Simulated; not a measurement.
# MgH2O2 (Brucite): testing the settings of optics runs

Which of these optics inputs for MgH2O2 (Brucite) end well? Each is run as it stands.

Program: an electronic-structure code. Level of theory: plane waves, PAW; the settings change from run to run, as each input shows. These are calculated values, not measurements.

### Step 1. The starting structure

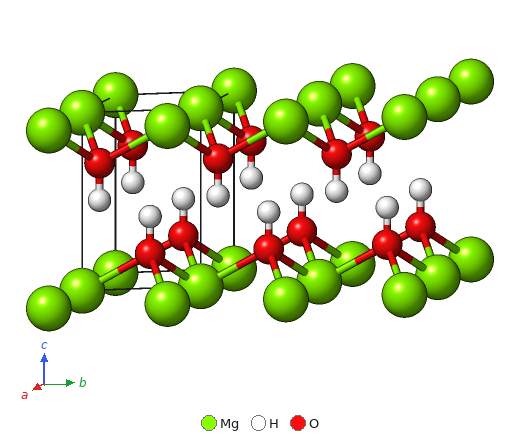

Start, viewed slightly off an axis; magnesium green, hydrogen white, oxygen red. 2×3×1 cells are drawn. Atoms on the faces are drawn again on the opposite ones.

Structure file:

```cif
data_structure
_symmetry_space_group_name_H-M 'P 1'
_symmetry_Int_Tables_number 1
_cell_length_a 3.1337
_cell_length_b 3.1337
_cell_length_c 4.6125
_cell_angle_alpha 90.000
_cell_angle_beta 90.000
_cell_angle_gamma 120.000
_cell_volume 39.23
loop_
_atom_site_label
_atom_site_type_symbol
_atom_site_fract_x
_atom_site_fract_y
_atom_site_fract_z
_atom_site_occupancy
Mg1 Mg 0.00000 0.00000 0.00000 1
H1 H 0.33333 0.66667 0.43326 1
H2 H 0.66667 0.33333 0.56674 1
O1 O 0.33333 0.66667 0.22488 1
O2 O 0.66667 0.33333 0.77512 1
```

The cell was relaxed beforehand with r2SCAN+rVV10; those runs aren't shown.

For scale, an earlier run with the standard settings (PBE, 9×9×4, gaussian width 0.1 eV, scissors 0 eV) gave ε∞ 2.70 (xx, yy), 2.79 (zz); tallest peak of ε₂: 3.7 at 12.25 eV.

### Step 2. Input 1

input.yaml

```yaml
crystal:
  lattice:
    - [3.1337094337, 0.0, 0.0]
    - [-1.5668547168, 2.7138719776, 0.0]
    - [0.0, 0.0, 4.6125104478]
  atoms:
    - { symbol: Mg, position: [0.0, 0.0, 0.0] }
    - { symbol: H, position: [0.3333333333, 0.6666666667, 0.4332628739] }
    - { symbol: H, position: [0.6666666667, 0.3333333333, 0.5667371261] }
    - { symbol: O, position: [0.3333333333, 0.6666666667, 0.2248826119] }
    - { symbol: O, position: [0.6666666667, 0.3333333333, 0.7751173881] }
kpoints:
  mp_grid: { grid: [1, 1, 1] }
hamiltonian:
  xc: pbe
scf:
  occupations: { method: fixed }
output:
  optics:
    e_range: [0, 15]
    de: 0.05
    sigma: 0.25
    scissors: 1.5
    scheme: gaussian
    bands: auto
  write_density: true
  write_potential: true
  elf: true
  volumetric_format: npy
```

Command:

```bash
$ dft run input.yaml --threads 2 --pin off --max-ram 20275MiB --backend cpu --events-out ev --progress --plain --runs-dir out
```

Standard output:

```text
Engine: dft, x86_64-unknown-linux-gnu
Pseudopotentials: kind: paw
Pseudopotential: Mg, paw, valence charge 10, recommended cutoff 420 eV (normal), Mg.paw
Pseudopotential: H, paw, valence charge 1, recommended cutoff 420 eV (normal), H.paw
Pseudopotential: O, paw, valence charge 6, recommended cutoff 420 eV (normal), O.paw
Functional definition: PBE
  parameter kappa = 0.804
  parameter beta = 0.06672455060314922
  exchange = pbe_x(kappa = kappa, mu = beta*pi^2/3)
  correlation = pbe_c(beta = beta)
Crystal: 5 atoms, lattice volume = 39.227 Å³
Basis set: ecut = 420 eV, 759 PW (Γ)
Bands: 17, of which v1, the nominal top of the filled ones, is band 12 counted from 1 (11 counted from 0)
Symmetry: 12 space group operations
Space group: P-3m1 (ITA 164), of the structure as read, at distance tolerance 3.4e-5 Å
k-points: 1
Non-local potential: Mg, projectors of the file, l = 0: 3, l = 1: 2, l = 2: 1
Non-local potential: H, projectors of the file, l = 0: 2, l = 1: 1
Non-local potential: O, projectors of the file, l = 0: 2, l = 1: 2, l = 2: 1
PAW form: soft (Blöchl's): semilocal exchange-correlation on the pseudo side does not see the compensation charge
PAW one-centre angular grid: Mg, 110 points (default); XC on 64 Gauss nodes
PAW one-centre angular grid: H, 110 points (default); XC on 64 Gauss nodes
PAW one-centre angular grid: O, 110 points (default); XC on 64 Gauss nodes
Initial density: superposition of atomic densities (neutral atoms: chi_scale 0, normalization atom), corrected by the library's trained network
Initial wavefunctions: pseudopotential atomic-orbital guess
Functional: x = pbe(κ = 0.804, μ = 0.2195149727645171), c = pbe(β = 0.06672455060314922)
SCF iter   1: F=—  HF=-3087.006788 eV  |F-HF|=—  |Δ(HF+E_count)|=         —  Δρ=7.79e-2  dr2=1.96e0  ethr=1.77e-3  ⟨swp⟩=4.0  Hψ=79  notcnv=0  defer=2
preconditioner: auto → none  [insulator: Δε(μ)=4.596 eV  Ē_g=17.527 eV  n_scr=8 (ndim 8)  ℏωp=23.7 eV  f_vac=0.031  ε∞_Penn≈2.8]
SCF iter   2: F=—  HF=-3086.509514 eV  |F-HF|=—  |Δ(HF+E_count)|=   4.97e-1  Δρ=3.82e-2  dr2=2.38e-1  ethr=1.77e-3  ⟨swp⟩=3.0  Hψ=42  notcnv=0  defer=3
SCF iter   3: F=—  HF=-3086.484731 eV  |F-HF|=—  |Δ(HF+E_count)|=   2.48e-2  Δρ=1.36e-2  dr2=3.01e-2  ethr=9.93e-4  ⟨swp⟩=2.0  Hψ=32  notcnv=0  defer=3
SCF iter   4: F=—  HF=-3086.492294 eV  |F-HF|=—  |Δ(HF+E_count)|=   7.56e-3  Δρ=1.86e-3  dr2=1.37e-3  ethr=1.25e-4  ⟨swp⟩=3.0  Hψ=26  notcnv=0  defer=3
SCF iter   5: F=—  HF=-3086.491843 eV  |F-HF|=—  |Δ(HF+E_count)|=   4.51e-4  Δρ=2.87e-4  dr2=1.18e-5  ethr=5.69e-6  ⟨swp⟩=3.0  Hψ=25  notcnv=0  defer=3
SCF iter   6: F=—  HF=-3086.491851 eV  |F-HF|=—  |Δ(HF+E_count)|=   8.30e-6  Δρ=4.30e-5  dr2=4.67e-7  ethr=4.90e-8  ⟨swp⟩=2.0  Hψ=23  notcnv=0  defer=2
SCF iter   7: F=—  HF=-3086.491848 eV  |F-HF|=—  |Δ(HF+E_count)|=   3.33e-6  Δρ=7.19e-6  dr2=7.17e-9  ethr=1.95e-9  ⟨swp⟩=3.0  Hψ=28  notcnv=0  defer=1
SCF iter   8: F=—  HF=-3086.491848 eV  |F-HF|=—  |Δ(HF+E_count)|=   1.34e-9  Δρ=9.24e-7  dr2=9.46e-11  ethr=2.99e-11  ⟨swp⟩=2.0  Hψ=28  notcnv=0  defer=1
SCF iter   9: F=-3086.491848 eV  HF=-3086.491848 eV  |F-HF|=3.64e-12  |Δ(HF+E_count)|=  2.50e-11  Δρ=1.58e-7  dr2=3.37e-12  ethr=1.00e-12  ⟨swp⟩=7.0  Hψ=91  notcnv=0
SCF 1 converged in 9 iterations: F = -3086.491848 eV  dr2 = 3.37e-12
NSCF: frozen V_eff on 1 k-points
Optics k sum: 0 of 1 k-points
[...]
NSCF: frozen V_eff on 1 k-points
Optics k sum: 0 of 1 k-points
[...]
NSCF: frozen V_eff on 1 k-points
Optics k sum: 0 of 1 k-points
[...]
output.optics: what the bands over the 65 summed would add to eps1, eps2 and the energy-loss function is held between a lower and an upper bound (7 Lanczos steps). eps1, eps2 and their loss function (loss_summed_bands) are given on every row as the summed bands alone make them. Along an axis, on a row where the two bounds hold the loss function to about 1 % of the greater of itself and 0.5 % of |1/eps|, its cell (loss_completed) is given, with the completed eps1 and eps2 that it is formed of (a cell that is left empty reads nan in the table and null in the record). The two bounds hold it so along every axis on all 301 rows up to 15.000 eV. The run works to bound the rows up to 37.789 eV and no higher ones: a peak of the loss function over that energy may be left empty with no warning. To have the run work for it, set output.optics.bands.spectra_wanted_up_to to a higher energy. To bound the rows up to 37.789 eV, whichever of them the table shows (the first pass's bands fell short of that, or broke a premise of the two bounds), the run solved the spectra's band pass at 44, 55 and 65 bands: a run solves no more than 3 such passes. perfect_screening_sum, loss_f_sum_n_eff and, beside carriers, perfect_screening_limit are those of loss_summed_bands: over the bounded function the two sums would run over rows that are not all bounded, and lack what the bands left out lay past the top of the energy grid. Bounded is said of the bands left out alone, which are those that the basis at basis.ecutwfc holds: it says nothing of that cutoff, of the k-point mesh, of what the sum inside its cells errs by (eps2_relative_error), of the factors of all_electron_strengths, nor of how far the SCF is converged. The bands left out are taken at the k-points, and what their mean over the points' cells stands off that by is in neither bound: what is assumed of it, which the test of a row counts in, is 0.26 % of |eps| at the most among the values given; a lone k-point or star has no spread of its own, and two or three are taken to part by no less than one; an output.optics.nscf_kmesh whose points fall into four stars or more gives its own (unshifted, two points a side of a simple cubic cell, which gave two of 64 atoms their empty rows back, and three of a face- or body-centred one)
SCF converged after 9 iterations
Free energy (F): -3086.491848 eV
Harris-Foulkes:  -3086.491848 eV  (|F-HF|=3.64e-12)
Internal energy: -3086.491848 eV  (E = F + TS)
E sigma→0 (E₀):  -3086.491848 eV
Fermi energy:    5.108439 eV
--- Per-component energies (eV) ---
  E_band       = -365.197137
  E_kinetic    = 478.444350
  E_local      = -2478.418666  (includes V_loc(G=0)·N_el)
  E_nonlocal   = 196.585595
  E_hartree    = 898.745874
  E_xc         = -197.596411
  E_vxc        = -252.823108  (∫ρ·V_xc dr)
  E_paw        = -614.485511  (= ΣΔE_a)
  E_vpaw       = -106.480143  (= ΣTr[D̂ρ^β])
  E_aug_tail   = 0.003028  (compensation charges beyond the density's cutoff)
  E_ewald      = -1369.770107
  E_smearing   = -0.000000  (= −TS)
  E_closure    = -0.000000  (closes the sum)
  Σ components = -3086.491848   (vs F -3086.491848, Δ=0.00e0)
--- Band table (eV) ---
  k-point 0: bands = ["-68.7269", "-35.5634", "-35.4422", "-35.4422", "-13.4911", "-11.9532", "-2.4428", "1.6678", "4.2893", "4.2893", "5.1084", "5.1084", "8.9336", "12.6396", "17.4597", "19.0970", "21.2066"]
```

It took 5.3 s on 2 threads of AMD EPYC 7R13 (Zen 3), shared host; peak memory 0.64 GiB.

From the head of optics.tsv:

```
# eps_inf(xx yy zz) = 2.829779 2.829779 2.896261
# eps_inf_bands = all
# eps_inf_summed_bands(xx yy zz) = 2.816113 2.816113 2.882967
# eps_inf_completed(xx yy zz) = 2.829779 2.829779 2.896261
# eps2_relative_error = 0.0128
# eps_inf_relative_error = 0.0100
# f_sum_n_eff(xx yy zz) = 17.684227 17.684227 17.754315 of n_electrons = 24.000000
# n_bands = 65
# n_bands_set_by = photon_energy
# valid_up_to_ev = 34.357205
# least_direct_gap_ev = 3.825157e0 at k(fractional) = 0.000000 0.000000 0.000000, k_point = 0, channel = 0, bands = 11 12 (counted from 0)
```

The dielectric function from optics.tsv (yy equals xx), one row in 7:

```tsv
E (eV)	ε₂ xx	ε₂ zz	ε₁ xx	ε₁ zz
4.75	0.00	0.00	3.41	3.19
5.10	0.07	0.00	3.67	3.25
5.45	0.43	0.01	3.94	3.33
5.80	0.86	0.02	3.80	3.41
6.15	0.98	0.04	3.61	3.50
6.50	1.04	0.06	3.53	3.61
6.85	1.13	0.10	3.48	3.75
7.20	1.23	0.16	3.42	3.91
7.55	1.30	0.26	3.38	4.07
7.90	1.45	0.39	3.31	4.24
8.25	1.47	0.55	3.17	4.41
8.60	1.46	0.73	3.12	4.63
8.95	1.45	1.09	3.17	4.85
9.30	1.59	1.52	3.24	4.90
9.65	1.79	1.90	3.20	4.86
10.00	1.93	2.24	3.06	4.81
10.35	1.97	2.61	2.87	4.73
10.70	1.82	3.03	2.79	4.61
11.05	1.76	3.50	2.99	4.41
11.40	1.88	4.05	3.22	3.72
11.75	2.35	3.73	3.68	3.25
12.10	3.52	4.10	3.25	3.21
12.45	3.44	4.12	2.20	2.60
12.80	3.26	4.35	2.01	2.27
13.15	3.39	4.14	1.56	1.50
13.50	2.93	3.77	0.89	1.17
13.85	2.24	3.25	1.14	0.90
14.20	2.45	3.01	1.43	1.04
14.55	2.46	2.70	1.30	0.88
14.90	2.49	2.33	1.29	1.05
```

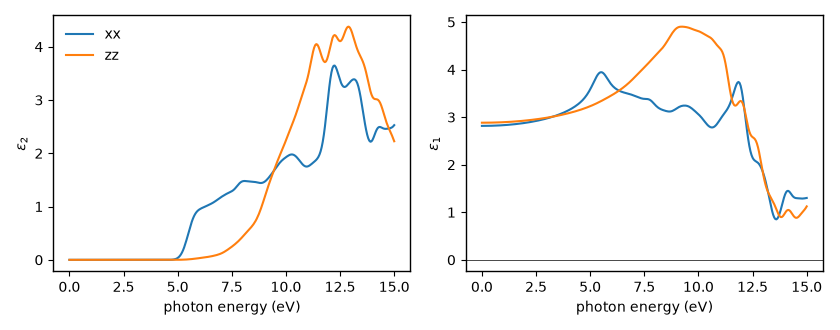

Imaginary (left) and real part (right) of the dielectric function.

Tallest peaks of ε₂ (mean of the periodic axes): 3.8 at 12.25 eV, 3.7 at 13.00 eV, 2.7 at 14.30 eV.

**Diagnosis.** The run ends without an error, but its result can't be used. The mesh is a single k point. Cure: use a mesh like that of the sound run.

### Step 3. Input 2

input.yaml, as its differences from that of step 2:

```diff
@@ -12,5 +12,5 @@
 kpoints:
-  mp_grid: { grid: [1, 1, 1] }
+  mp_grid: { grid: [6, 6, 4] }
 hamiltonian:
-  xc: pbe
+  xc: pbesol
 scf:
@@ -19,11 +19,7 @@
   optics:
-    e_range: [0, 15]
-    de: 0.05
+    e_range: [0, 30]
+    de: 0.1
     sigma: 0.25
-    scissors: 1.5
-    scheme: gaussian
-    bands: auto
-  write_density: true
-  write_potential: true
-  elf: true
-  volumetric_format: npy
+    scissors: 0
+    scheme: fermi_dirac
+    bands: { spectra_wanted_up_to: 30 }
```

Command:

```bash
$ dft run input.yaml --threads 2 --pin off --max-ram 20275MiB --backend cpu --events-out ev --progress --plain --runs-dir out
```

Standard output:

```text
Engine: dft, x86_64-unknown-linux-gnu
Pseudopotentials: kind: paw
Pseudopotential: Mg, paw, valence charge 10, recommended cutoff 420 eV (normal), Mg.paw
Pseudopotential: H, paw, valence charge 1, recommended cutoff 420 eV (normal), H.paw
Pseudopotential: O, paw, valence charge 6, recommended cutoff 420 eV (normal), O.paw
Functional definition: PBEsol
  exchange = pbesol_x
  correlation = pbesol_c
Crystal: 5 atoms, lattice volume = 39.227 Å³
Basis set: ecut = 420 eV, 759 PW (Γ)
Bands: 17, of which v1, the nominal top of the filled ones, is band 12 counted from 1 (11 counted from 0)
Symmetry: 12 space group operations
Space group: P-3m1 (ITA 164), of the structure as read, at distance tolerance 3.4e-5 Å
k-points: 24 of 144
Non-local potential: Mg, projectors of the file, l = 0: 3, l = 1: 2, l = 2: 1
Non-local potential: H, projectors of the file, l = 0: 2, l = 1: 1
Non-local potential: O, projectors of the file, l = 0: 2, l = 1: 2, l = 2: 1
PAW form: soft (Blöchl's): semilocal exchange-correlation on the pseudo side does not see the compensation charge
PAW frozen core: Mg, regenerated for the run's functional, and the local potential with it (the file was generated under x = pbe(κ = 0.804, μ = 0.2195149727645171), c = pbe(β = 0.06672455060314922))
PAW frozen core: O, regenerated for the run's functional, and the local potential with it (the file was generated under x = pbe(κ = 0.804, μ = 0.2195149727645171), c = pbe(β = 0.06672455060314922))
PAW one-centre angular grid: Mg, 110 points (default); XC on 64 Gauss nodes
PAW one-centre angular grid: H, 110 points (default); XC on 64 Gauss nodes
PAW one-centre angular grid: O, 110 points (default); XC on 64 Gauss nodes
Initial density: superposition of atomic densities (neutral atoms: chi_scale 0, normalization atom), corrected by the library's trained network
Initial wavefunctions: pseudopotential atomic-orbital guess
Functional: x = pbesol(κ = 0.804, μ = 0.12345679012345678), c = pbesol(β = 0.046)
SCF iter   1: F=—  HF=-3068.820560 eV  |F-HF|=—  |Δ(HF+E_count)|=         —  Δρ=1.24e-2  dr2=4.74e-2  ethr=1.77e-3  ⟨swp⟩=4.6  Hψ=1839  notcnv=0  defer=65
preconditioner: auto → none  [insulator: Δε(μ)=4.323 eV  Ē_g=17.335 eV  n_scr=8 (ndim 8)  ℏωp=23.7 eV  f_vac=0.031  ε∞_Penn≈2.9]
SCF iter   2: F=—  HF=-3068.808211 eV  |F-HF|=—  |Δ(HF+E_count)|=   1.23e-2  Δρ=5.78e-3  dr2=7.71e-3  ethr=1.97e-4  ⟨swp⟩=2.0  Hψ=785  notcnv=0  defer=72
SCF iter   3: F=—  HF=-3068.805842 eV  |F-HF|=—  |Δ(HF+E_count)|=   2.37e-3  Δρ=1.46e-3  dr2=4.21e-4  ethr=3.21e-5  ⟨swp⟩=2.0  Hψ=590  notcnv=0  defer=72
SCF iter   4: F=—  HF=-3068.805683 eV  |F-HF|=—  |Δ(HF+E_count)|=   1.59e-4  Δρ=3.23e-4  dr2=2.26e-5  ethr=1.75e-6  ⟨swp⟩=2.8  Hψ=709  notcnv=0  defer=72
SCF iter   5: F=—  HF=-3068.805691 eV  |F-HF|=—  |Δ(HF+E_count)|=   7.35e-6  Δρ=5.86e-5  dr2=7.43e-7  ethr=9.42e-8  ⟨swp⟩=2.1  Hψ=518  notcnv=0  defer=25
SCF iter   6: F=—  HF=-3068.805691 eV  |F-HF|=—  |Δ(HF+E_count)|=   4.07e-8  Δρ=9.35e-6  dr2=1.15e-8  ethr=3.09e-9  ⟨swp⟩=2.3  Hψ=644  notcnv=0  defer=24
SCF iter   7: F=—  HF=-3068.805691 eV  |F-HF|=—  |Δ(HF+E_count)|=   1.77e-8  Δρ=1.30e-6  dr2=4.48e-10  ethr=4.78e-11  ⟨swp⟩=2.0  Hψ=631  notcnv=0  defer=24
SCF iter   8: F=-3068.805691 eV  HF=-3068.805691 eV  |F-HF|=9.55e-12  |Δ(HF+E_count)|=  9.41e-11  Δρ=1.39e-7  dr2=3.37e-12  ethr=1.00e-12  ⟨swp⟩=7.0  Hψ=1917  notcnv=0
SCF 1 converged in 8 iterations: F = -3068.805691 eV  dr2 = 3.37e-12
NSCF: frozen V_eff on 24 k-points
Optics k sum: 0 of 24 k-points
[...]
output.optics: what the bands over the 47 summed would add to eps1, eps2 and the energy-loss function is held between a lower and an upper bound (5 Lanczos steps). eps1, eps2 and their loss function (loss_summed_bands) are given on every row as the summed bands alone make them. Along an axis, on a row where the two bounds hold the loss function to about 1 % of the greater of itself and 0.5 % of |1/eps|, its cell (loss_completed) is given, with the completed eps1 and eps2 that it is formed of (a cell that is left empty reads nan in the table and null in the record). The two bounds hold it so along every axis on all 301 rows up to 30.000 eV. The run works to bound the rows up to 30.000 eV and no higher ones: a peak of the loss function over that energy may be left empty with no warning. To have the run work for it, set output.optics.bands.spectra_wanted_up_to to a higher energy. perfect_screening_sum, loss_f_sum_n_eff and, beside carriers, perfect_screening_limit are those of loss_summed_bands: over the bounded function the two sums would run over rows that are not all bounded, and lack what the bands left out lay past the top of the energy grid. Bounded is said of the bands left out alone, which are those that the basis at basis.ecutwfc holds: it says nothing of that cutoff, of the k-point mesh, of what the sum inside its cells errs by (eps2_relative_error), of the factors of all_electron_strengths, nor of how far the SCF is converged. The bands left out are taken at the k-points, and what their mean over the points' cells stands off that by is in neither bound: the run's estimate of it, which the test of a row counts in, is 0.05 % of |eps| at the most among the values given; where the mean stood off by over 0.5 % the points' spread read 0.1 to 3 times that
SCF converged after 8 iterations
Free energy (F): -3068.805691 eV
Harris-Foulkes:  -3068.805691 eV  (|F-HF|=9.55e-12)
Internal energy: -3068.805691 eV  (E = F + TS)
E sigma→0 (E₀):  -3068.805691 eV
Fermi energy:    3.502606 eV
--- Per-component energies (eV) ---
  E_band       = -389.414821
  E_kinetic    = 458.433050
  E_local      = -2450.042529  (includes V_loc(G=0)·N_el)
  E_nonlocal   = 196.129908
  E_hartree    = 877.518733
  E_xc         = -193.454109
  E_vxc        = -249.028679  (∫ρ·V_xc dr)
  E_paw        = -587.752782  (= ΣΔE_a)
  E_vpaw       = -99.946765  (= ΣTr[D̂ρ^β])
  E_aug_tail   = 0.002707  (compensation charges beyond the density's cutoff)
  E_ewald      = -1369.770107
  E_core_change = 0.129438  (= ΣΔE_core)
  E_smearing   = -0.000000  (= −TS)
  E_closure    = 0.000000  (closes the sum)
  Σ components = -3068.805691   (vs F -3068.805691, Δ=0.00e0)
--- Band table (eV; the first three rows and the last of 24) ---
  k-point 0: bands = ["-67.8504", "-34.8125", "-34.7819", "-34.7819", "-14.8153", "-13.4177", "-3.4790", "0.3101", "2.7620", "2.7620", "3.5026", "3.5026", "7.9235", "11.7282", "16.3669", "18.4141", "20.4796"]
  k-point 1: bands = ["-67.8504", "-34.8126", "-34.7819", "-34.7819", "-14.6429", "-13.6535", "-3.0203", "-0.3461", "2.8357", "2.8357", "3.4243", "3.4243", "8.6874", "11.9562", "15.6954", "17.5161", "20.1702"]
  k-point 2: bands = ["-67.8504", "-34.8128", "-34.7819", "-34.7819", "-14.2684", "-14.0895", "-2.1684", "-1.3644", "2.9370", "2.9370", "3.3177", "3.3177", "9.6506", "11.9609", "15.5286", "16.1833", "20.1752"]
  k-point 23: bands = ["-67.8469", "-34.8113", "-34.8113", "-34.8035", "-13.6852", "-13.6852", "-1.8578", "-1.8578", "1.1548", "1.6653", "2.1885", "2.1885", "13.2818", "13.2818", "13.9117", "16.4482", "16.6923"]
```

Run time: 23 s. Hardware: 2 threads of AMD EPYC 7R13 (Zen 3), shared host; peak memory 0.74 GiB.

optics.tsv begins:

```
# eps_inf(xx yy zz) = 2.777258 2.777258 2.838810
# eps_inf_bands = all
# eps_inf_summed_bands(xx yy zz) = 2.745874 2.745874 2.812482
# eps_inf_completed(xx yy zz) = 2.777258 2.777258 2.838810
# eps2_relative_error = 0.0004
# eps_inf_relative_error = 0.0039
# f_sum_n_eff(xx yy zz) = 14.337589 14.337589 14.944647 of n_electrons = 24.000000
# n_bands = 47
# n_bands_set_by = photon_energy
# valid_up_to_ev = 45.381746
# least_direct_gap_ev = 4.420853e0 at k(fractional) = 0.000000 0.000000 0.000000, k_point = 0, channel = 0, bands = 11 12 (counted from 0)
```

The dielectric function from optics.tsv (yy equals xx), one row in 17 (narrow peaks fall between the rows):

```tsv
E (eV)	ε₂ xx	ε₂ zz	ε₁ xx	ε₁ zz
3.20	0.00	0.00	3.01	2.96
4.90	0.65	0.01	3.52	3.23
6.60	1.18	0.24	3.11	3.78
8.30	1.31	1.30	3.05	4.42
10.00	1.71	2.91	2.77	3.93
11.70	2.96	3.53	2.20	2.42
13.40	2.17	2.51	1.38	1.25
15.10	2.20	3.45	0.57	1.96
16.80	1.22	3.46	0.80	-0.30
18.50	1.91	1.66	0.48	-1.16
20.20	0.98	0.51	0.17	-0.51
21.90	0.72	0.37	0.31	0.14
23.60	0.57	0.42	0.36	0.44
25.30	0.44	0.56	0.56	0.46
27.00	0.41	0.50	0.61	0.43
28.70	0.42	0.34	0.72	0.47
```

Tallest peaks of ε₂ (mean of the periodic axes): 3.2 at 11.90 eV, 2.6 at 15.10 eV, 2.0 at 17.50 eV.

[end of part 1 of 2]
